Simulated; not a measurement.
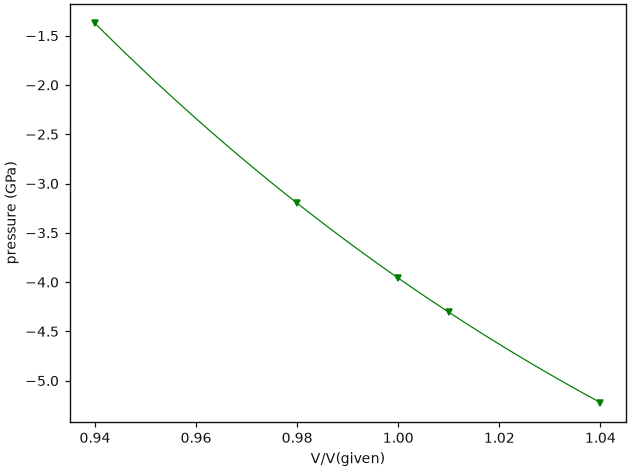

The figure shows the pressure against V/V(given).

Computed with an electronic-structure code: periodic Kohn-Sham DFT of a crystal at fixed atoms, scaled to the stated factor times the given cell; pressure positive in compression, energy less spherical unpolarised free atoms. Level: LDA.

Question: For which of these solids was it computed?
A. ZrBr, R-3m (No. 166), 24.9 Å³/atom
B. KLuS₂, R-3m (No. 166), 24.6 Å³/atom
C. SrGaSnH, P3m1 (No. 156), 22.6 Å³/atom

Answer: C, SrGaSnH: pressure from −5.222 GPa to −1.374 GPa. The others give: KLuS₂, pressure from −5.638 GPa to −0.292 GPa; ZrBr, pressure from −5.890 GPa to 2.017 GPa.

For KLuS₂, limits of the calculation: field gradient without spin-orbit coupling on heavy atoms; no spin-orbit coupling on heavy atoms; the volumes run don't bracket the minimum of the energy, so any equilibrium value is extrapolated; the atomic fractions, and in a volume scan the shape, are frozen while scaling, which makes layered, chain and framework solids too stiff.

For SrGaSnH, limits of the calculation: field gradient without spin-orbit coupling on heavy atoms; small gap, it may come from the mesh; the volumes run don't bracket the minimum of the energy, so any equilibrium value is extrapolated; the atomic fractions, and in a volume scan the shape, are frozen while scaling, which makes layered, chain and framework solids too stiff.

For ZrBr, limits of the calculation: no gap: field gradients move with the k mesh; the atomic fractions, and in a volume scan the shape, are frozen while scaling, which makes layered, chain and framework solids too stiff.

Time and hardware: 15 timed runs behind this (inputs of 4 atoms) took 13 to 35 s of wall time each (median 18 s), on one thread of Intel Xeon 6975P-C (Granite Rapids). Launch command: `dft run input.yaml --threads 1 --pin off --max-ram 4096MiB --backend cpu --events-out ev --progress --plain --runs-dir out`. The hosts were shared, so the times are rough. The program was a development build.
